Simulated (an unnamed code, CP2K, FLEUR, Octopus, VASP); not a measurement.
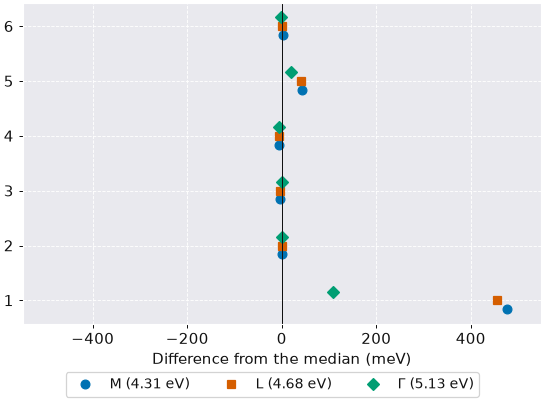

Lowest conduction level at each named k point, counted from the valence-band top at Γ, for C, space group P6_3/mmc, 8 atoms in the cell; a = 2.522 Å, c = 8.237 Å (hexagonal axes). Six runs by five programs used PBEsol (no spin polarisation, no spin-orbit coupling) on the same cell and 12×12×4 k mesh. The plot shows each result less the median of the plane-wave, real-space and all-electron runs, which the legend gives. The cell is at −4 GPa in the unnamed code.

> The programs are the unnamed code, unnamed-code LAPW, CP2K, FLEUR, Octopus and VASP. Which number lies farthest out, and which program is it likely to be?

Number 1, off by +477 meV at M; it is CP2K (local basis). The numbers: 1 CP2K; 2 unnamed-code LAPW; 3 FLEUR; 4 VASP; 5 Octopus; 6 the unnamed code.

The plane-wave, real-space and all-electron programs (unnamed code, FLEUR, VASP, Octopus and unnamed-code LAPW) agree within 48 meV at these points. CP2K departs by up to +477 meV (at M).

```
    program             kind  valence electrons  M (eV)  L (eV)  Γ (eV)
       CP2K      local basis                 32   4.791   5.132   5.239
unnamed-code LAPW     all-electron                  –   4.314   4.676   5.132
      FLEUR     all-electron                  –   4.311   4.672   5.131
       VASP      plane waves                 32   4.309   4.670   5.125
    Octopus  real-space grid                 32   4.356   4.717   5.151
    unnamed      plane waves                 32   4.317   4.677   5.129
```

Settings. POTENTIAL_UZH C GTH-PBE-q4; TZVP-MOLOPT-PBE-GTH basis, Fermi-Dirac smearing of 0.05 eV (CP2K). all-electron LAPW, Fermi-Dirac smearing of 0.05 eV (unnamed code). all-electron, Fermi-Dirac smearing of 0.05 eV (FLEUR MaX-R8.1 (later development tree)). VASP PAW PBE potentials, release 64 (C), 520 eV cutoff, Fermi-Dirac smearing of 0.05 eV (VASP 6.6.1). pseudodojo_pbesol (PseudoDojo 0.4, PBEsol), Fermi-Dirac smearing of 0.05 eV (Octopus 16.4). Unnamed-code PAW, 420 eV cutoff, Fermi-Dirac smearing of 0.05 eV (unnamed code).

LDA, GGA and most meta-GGA functionals understate gaps. This is a hexagonal form of diamond, not graphite. The unnamed code and VASP: the PAW data sets were made with another functional. CP2K: the potentials were made for another functional. CP2K: the basis of atomic orbitals isn't converged, which shifts gaps and empty levels.

Wall times with 8 atoms in the input: PBEsol single point in the unnamed code, 5.5 s on 4 threads; PBEsol band structure in the unnamed code, 7 s on 2 threads. They ran on various Arm Neoverse and Intel Xeon processors. The times give a sense of scale. The hosts were shared, so the times are rough. The unnamed code was a development build.
